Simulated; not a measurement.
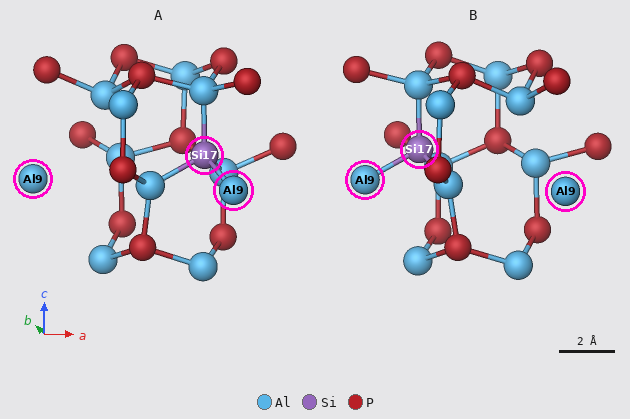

The two relaxed end points of a path for a defect cell of composition Al₁₆SiP₁₄ (31 atoms in the cell). The picture is a ball-and-stick view of the atoms within 4.9 Å of the middle of the path, seen slightly off an axis. The atoms that move most are ringed. Bonds to atoms that aren't drawn are left out.

Level of theory: DFT PBEsol, scalar-relativistic, plane waves, PAW.

Run with plane-wave cutoff 420 eV; k-point mesh 2 × 2 × 2; Gaussian smearing 0.02 eV; 3 movable images; climbing image.

Question: What barrier does the band find between them, and by what path?

Answer: The barrier is about 1.01 eV in both directions, with image 2 at the top; the ends have the same energy. The Si atom travels furthest, 3.86 Å from end to end, along −a, on a path that bends up to 0.42 Å away from the straight line. At the highest image its nearest neighbour (Al) is 2.38 Å away, against 2.36 Å at the start, and the surrounding atoms stand up to 0.57 Å off the mean of their end positions. The band is converged.

Energies of the converged images:

```json
{"image": "0", "path (Å)": "0.00", "E (eV)": "0.000"}
{"image": "1", "path (Å)": "1.26", "E (eV)": "0.558"}
{"image": "2", "path (Å)": "2.53", "E (eV)": "1.008"}
{"image": "3", "path (Å)": "3.84", "E (eV)": "0.610"}
{"image": "4", "path (Å)": "5.15", "E (eV)": "0.000"}
```

The geometry at the top of the path:

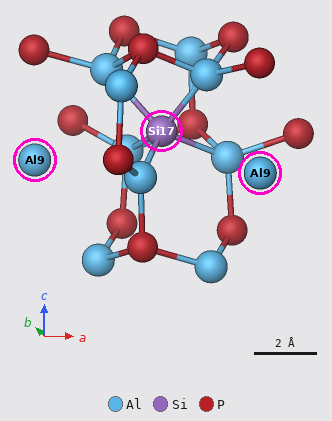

Limits of the set-up: the k-point mesh may be coarse for a cell with partly filled bands; the periodic images lie only 7.7 Å apart, so the values are limited by the cell's size.

Cost: 5.7 min on 4 threads of Arm Neoverse V2, on a shared host, peak memory 2.8 GiB.
